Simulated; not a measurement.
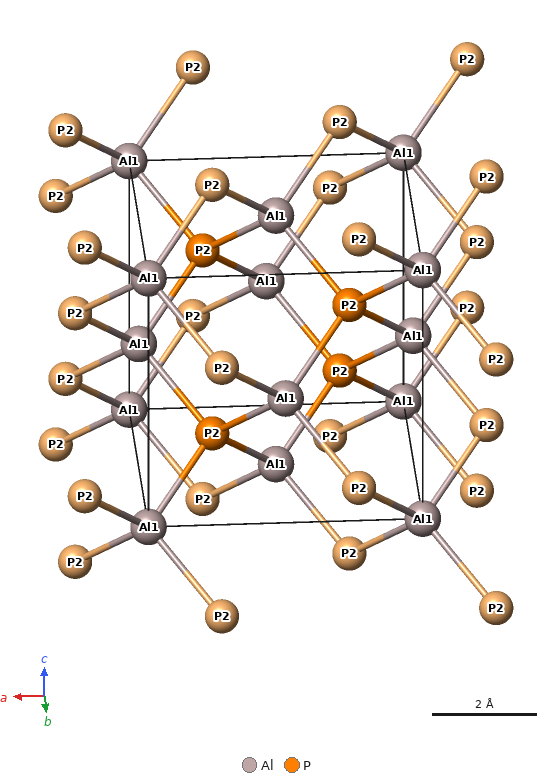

Fig. 1: The structure as given in the input (ball-and-stick view of the cell 4 times as large as that of the calculation, set on its symmetry axes, seen at an oblique angle; neighbours outside the cell are drawn fainter; atoms are numbered from 1 in the order of the input). Near neighbours in the crystal (not all of them lie inside the picture): Al has 4 P at 2.31 Å; P has 4 Al at 2.31 Å.

## Mending a single-point calculation on AlP

System: AlP (F-43m, 2 atoms in the cell).
Method of the first run: DFT, scan0x, plane waves, PAW.

The structure derives from an entry of the Crystallography Open Database. Text and figures count atoms from 1; the logs count them from 0 in places.

## Input, the first run
```yaml
crystal:
  lattice:
    - [0.0, 2.66205036, 2.66205036]
    - [2.66205036, 0.0, 2.66205036]
    - [2.66205036, 2.66205036, 0.0]
  atoms:
    - { symbol: Al, position: [0.0, 0.0, 0.0] }
    - { symbol: P, position: [0.75, 0.75, 0.75] }
basis:
  ecutwfc: 420
kpoints:
  mp_grid: { grid: [8, 8, 8] }
hamiltonian:
  xc: scan0x
scf:
  occupations: { method: gaussian, width: 0.02 }
  max_iter: 100
output:
  forces: true
  eigenvalues: true
  stress: true
```

Command:
```bash
dft run input.yaml --threads 1 --pin off --max-ram 1331MiB --backend cpu --events-out ev --progress --plain --runs-dir out
```

Hardware: 1 CPU thread, shared host.

## Output (the first run)
```
Error: YAML parse error: error: line 14 column 7: hamiltonian.xc: unknown variant `scan0x`, expected one of `lda`, `lda-pw`, `pw92`, `pbe`, `pbesol`, `rpbe`, `revpbe`, `blyp`, `pbe0`, `revpbe0`, `b3lyp`, `b3lyp5`, `hse06`, `wpbeh`, `hiss`, `lc_wpbe`, `cam_b3lyp`, `hf`, `r2scan`, `r2scanh`, `r2scan0`, `r2scan50`
  --> <input>:14:7
   |
12 |   mp_grid: { grid: [8, 8, 8] }
13 | hamiltonian:
14 |   xc: scan0x
   |       ^ hamiltonian.xc: unknown variant `scan0x`, expected one of `lda`, `lda-pw`, `pw92`, `pbe`, `pbesol`, `rpbe`, `revpbe`, `blyp`, `pbe0`, `revpbe0`, `b3lyp`, `b3lyp5`, `hse06`, `wpbeh`, `hiss`, `lc_wpbe`, `cam_b3lyp`, `hf`, `r2scan`, `r2scanh`, `r2scan0`, `r2scan50`
15 | scf:
16 |   occupations: { method: gaussian, width: 0.02 }
   |
```

What went wrong, and how is the input to be mended?

A setting was made wrong on purpose: an unknown functional (`hamiltonian.xc`). The program refused the input: “YAML parse error: error: line 14 column 7: hamiltonian.xc: unknown variant `scan0x`, expected one of `lda`, `lda-pw`, `pw92`, `pbe`, `pbesol`, `rpbe`, `revpbe`, `blyp`, `pbe0`, `revpbe0`, `b3lyp`, `b3lyp5`, `hse06`, `wpbeh`, `hiss`, `lc_wpbe`, `cam_b3lyp`, `hf`, `r2scan`, `r2scanh`, `r2scan0`, `r2scan50` …”

A run of the same system that converges differs from this input as follows (lines with − go, lines with + come):
```diff
-  xc: scan0x
+  xc: pbe
-  max_iter: 100
```

## Output, shortened to warnings, some set-up lines, iterations and results (the second run)
```
Basis set: ecut = 420 eV, 725 PW (Γ), exchange–correlation on 54×54×54 points (8 copies of the dense FFT grid, shifted against one another)
Symmetry: 24 space group operations
k-points: 29 of 512 (time reversal used)
Initial density: superposition of atomic densities (neutral atoms: chi_scale 0, normalization atom), corrected by the library's trained network
[...]
SCF iter   1: F=—  HF=-1294.323250 eV  |F-HF|=—  |Δ(HF+E_count)|=         —  Δρ=9.84e-4  dr2=4.97e-4  ethr=1.77e-3  ⟨swp⟩=6.6  Hψ=2269  notcnv=0
SCF iter   2: F=—  HF=-1294.323183 eV  |F-HF|=—  |Δ(HF+E_count)|=   6.76e-5  Δρ=3.41e-4  dr2=2.73e-5  ethr=6.22e-6  ⟨swp⟩=2.2  Hψ=643  notcnv=0
SCF iter   3: F=—  HF=-1294.323260 eV  |F-HF|=—  |Δ(HF+E_count)|=   7.71e-5  Δρ=1.22e-4  dr2=2.82e-6  ethr=3.41e-7  ⟨swp⟩=2.3  Hψ=342  notcnv=0
SCF iter   4: F=—  HF=-1294.323266 eV  |F-HF|=—  |Δ(HF+E_count)|=   6.47e-6  Δρ=2.80e-5  dr2=4.91e-7  ethr=3.52e-8  ⟨swp⟩=2.0  Hψ=347  notcnv=0
SCF iter   5: F=-1294.323266 eV  HF=-1294.323266 eV  |F-HF|=1.68e-9  |Δ(HF+E_count)|=   1.80e-7  Δρ=3.08e-6  dr2=2.99e-9  ethr=6.13e-9  ⟨swp⟩=2.7  Hψ=345  notcnv=0
SCF iter   6: F=-1294.323266 eV  HF=-1294.323266 eV  |F-HF|=2.73e-10  |Δ(HF+E_count)|=   2.83e-9  Δρ=9.98e-7  dr2=4.86e-10  ethr=3.74e-11  ⟨swp⟩=3.6  Hψ=1300  notcnv=0
SCF 1 converged in 6 iterations: F = -1294.323266 eV  dr2 = 4.86e-10
SCF converged after 6 iterations
Free energy (F): -1294.323266 eV
Harris-Foulkes:  -1294.323266 eV  (|F-HF|=2.73e-10)
Internal energy: -1294.323266 eV  (E = F + TS)
E sigma→0 (E₀):  -1294.323266 eV
Fermi energy:    6.509973 eV
--- Per-component energies (eV) ---
  E_band       = 9.375994
  E_kinetic    = 96.492126
  E_local      = -76.645076  (includes V_loc(G=0)·N_el)
  E_nonlocal   = 45.447329
  E_hartree    = 23.597911
  E_xc         = -102.643161
  E_vxc        = -91.483981  (∫ρ·V_xc dr)
  E_paw        = -1037.233553  (= ΣΔE_a)
  E_vpaw       = -11.630119  (= ΣTr[D̂ρ^β])
  E_aug_tail   = 0.000001  (compensation charges beyond the density's cutoff)
  E_ewald      = -243.338843
  E_smearing   = -0.000000  (= −TS)
  E_closure    = -0.000000  (closes the sum)
  Σ components = -1294.323266   (vs F -1294.323266, Δ=0.00e0)
--- Forces (eV/Å), atoms counted from 1 ---
  atom   1  Al    -0.00000000     0.00000000     0.00000000
  atom   2  P      0.00000000    -0.00000000    -0.00000000
  max |Σ_I F_I| component: 6.48e-17 eV/Å
--- Stress (GPa, compression-positive) ---
       10.377279       0.000000      -0.000000
        0.000000      10.377279       0.000000
       -0.000000       0.000000      10.377279
  P = ⅓ Tr σ = 10.3773 GPa (103.773 kbar)
```

## The two runs side by side

```csv
quantity,the first run,the second run
outcome,refused,converged
free energy per atom (eV),–,−647.1616
gap on the mesh (eV),–,1.42
pressure (GPa),–,10.38
volume per atom (Å³),–,18.86
largest force (eV/Å),–,0.000
SCF iterations,–,6
irreducible k-points,–,29
plane waves at Γ,–,725
```

Notes on the second run: The cell is under a pressure of 10.4 GPa at this level, so it is not at its equilibrium volume.
